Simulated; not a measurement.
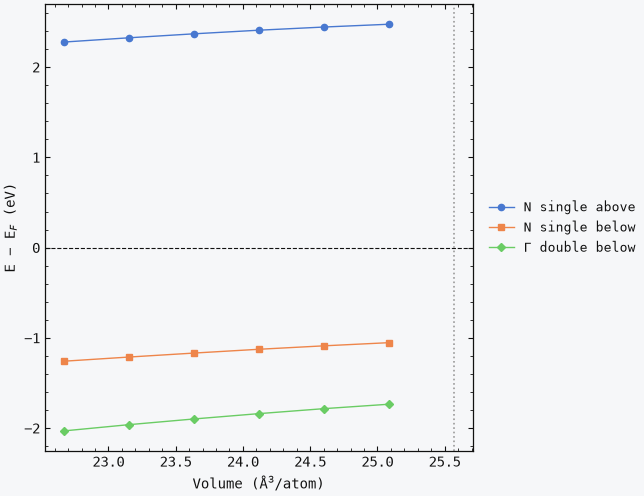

Levels at named k points against volume, from the Fermi level of each run. Each is named by its point, its degeneracy (spin aside) and its side of the Fermi level at the middle volume, where it is the nearest level on that side. One run is left out (dotted line).

System: GaSb, space group I-4m2 (No. 119), 2 atoms in the primitive cell. The cell is scaled at fixed shape and fractional positions; at the middle volume, a = 5.507 Å, c = 3.181 Å (tetragonal axes). Computed with an electronic-structure code: PBEsol, all-electron LAPW, no spin polarisation, no spin-orbit coupling, 10×10×10 k mesh, Fermi-Dirac smearing of 0.05 eV.

| volume | N single above (eV) | N single below (eV) | Γ double below (eV) |
| --- | --- | --- | --- |
| 22.67 Å³/atom | 2.28 | −1.26 | −2.03 |
| 23.15 Å³/atom | 2.33 | −1.21 | −1.96 |
| 23.64 Å³/atom | 2.37 | −1.17 | −1.90 |
| 24.12 Å³/atom | 2.41 | −1.13 | −1.84 |
| 24.60 Å³/atom | 2.44 | −1.09 | −1.78 |
| 25.08 Å³/atom | 2.48 | −1.05 | −1.74 |

Estimate the levels at 25.57 Å³/atom.

Answer. Fits against the logarithm of the volume give +2.52 eV for N single above, −1.01 eV for N single below and −1.67 eV for Γ double below. The run gives +2.50, −1.02 and −1.69 eV; the largest miss is 0.02 eV.

Spin-orbit coupling is left out, which matters for Sb. The usual form of GaSb is zincblende. The Fermi level is that of this mesh and smearing. The pressure runs from 1 to −5 GPa along the series.

Cost: 7 timed runs behind this (PBEsol single point; inputs of 2 atoms) took 46 to 47 s of wall time each (median 47 s), on one thread of Arm Neoverse V1. Launch command: `dft run input.yaml --threads 1 --pin off --max-ram 3072MiB --backend cpu --events-out ev --progress --plain --runs-dir out`. The hosts were shared, and the program was a development build.
